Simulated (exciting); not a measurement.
Input of the run:

```xml
<input>
  <title>CaF2</title>
  <structure speciespath="./" tshift="false">
    <crystal scale="1">
      <basevect>0.000000000000 5.160842046353 5.160842046353</basevect>
      <basevect>5.160842046353 0.000000000000 5.160842046353</basevect>
      <basevect>5.160842046353 5.160842046353 0.000000000000</basevect>
    </crystal>
    <species speciesfile="Ca.xml" rmt="2.2">
      <atom coord="0.000000000000 0.000000000000 0.000000000000"/>
    </species>
    <species speciesfile="F.xml" rmt="1.45">
      <atom coord="0.750000000000 0.750000000000 0.750000000000"/>
      <atom coord="0.250000000000 0.250000000000 0.250000000000"/>
    </species>
  </structure>
  <groundstate do="fromscratch" ngridk="8 8 8" rgkmax="7.5" gmaxvr="14" lmaxapw="10" lmaxmat="10" lmaxvr="8" xctype="LDA_PW" stype="Fermi Dirac" swidth="0.00183747" nempty="12" ValenceRelativity="iora*" epsengy="1e-05" epspot="1e-05" maxscl="60" outputlevel="high"/>
  <properties>
    <bandstructure>
      <plot1d>
        <path steps="80">
          <point coord="0 0 0" label="G"/>
          <point coord="0.5 0 0.5" label="X"/>
          <point coord="0.5 0.25 0.75" label="W"/>
          <point coord="0.375 0.375 0.75" label="K"/>
          <point coord="0 0 0" label="G"/>
          <point coord="0.5 0.5 0.5" label="L"/>
          <point coord="0.625 0.25 0.625" label="U"/>
          <point coord="0.5 0.25 0.75" label="W"/>
          <point coord="0.5 0.5 0.5" label="L"/>
          <point coord="0.375 0.375 0.75" label="K" breakafter="true"/>
          <point coord="0.625 0.25 0.625" label="U"/>
          <point coord="0.5 0 0.5" label="X"/>
        </path>
      </plot1d>
    </bandstructure>
    <dos nwdos="300" winddos="-0.6 0.5" inttype="tetra" ngrdos="100" nsmdos="1" lmirep="true"/>
    <chargedensityplot>
      <plot3d>
        <box grid="20 20 20">
          <origin coord="0 0 0"/>
          <point coord="1 0 0"/>
          <point coord="0 1 0"/>
          <point coord="0 0 1"/>
        </box>
      </plot3d>
    </chargedensityplot>
    <elfplot>
      <plot3d>
        <box grid="20 20 20">
          <origin coord="0 0 0"/>
          <point coord="1 0 0"/>
          <point coord="0 1 0"/>
          <point coord="0 0 1"/>
        </box>
      </plot3d>
    </elfplot>
    <exccplot>
      <plot3d>
        <box grid="20 20 20">
          <origin coord="0 0 0"/>
          <point coord="1 0 0"/>
          <point coord="0 1 0"/>
          <point coord="0 0 1"/>
        </box>
      </plot3d>
    </exccplot>
  </properties>
</input>
```

System: fluorite-type CaF2, space group Fm-3m, 3 atoms in the primitive cell.

Computed with exciting sodium: LDA, all-electron LAPW+lo, shipped species files, valence relativity iora*, no spin polarisation, no spin-orbit coupling, 8×8×8 k mesh.

What does the calculation give for the electronic structure? The path is Γ–X–W–K–Γ–L–U–W–L–K|U–X.

The material is gapped. The gap along this path is 6.92 eV and indirect, from the valence-band top at X to the conduction-band bottom at Γ; the smallest direct gap is 7.18 eV, at Γ. At W the top valence band lies only 0.09 eV lower. The top valence level at X is a single band, not degenerate (spin aside). The top valence band spans 0.9 eV and the lowest conduction band 2.4 eV. The direct gaps are 10.13 eV at L, 7.89 eV at X and 8.25 eV at K.

LDA, GGA and most meta-GGA functionals understate gaps.

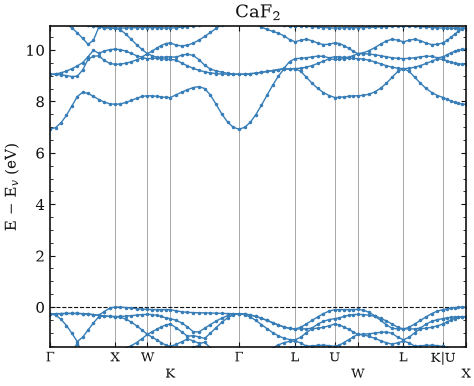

Band structure. Energies are counted from the top of the valence band.

The LDA band structure behind this (3 atoms in its input) took 5.5 min of wall time on one thread of Arm Neoverse V2. Command: `OMP_NUM_THREADS=1 exciting_smp`. The host was shared with other jobs, which can slow a run.
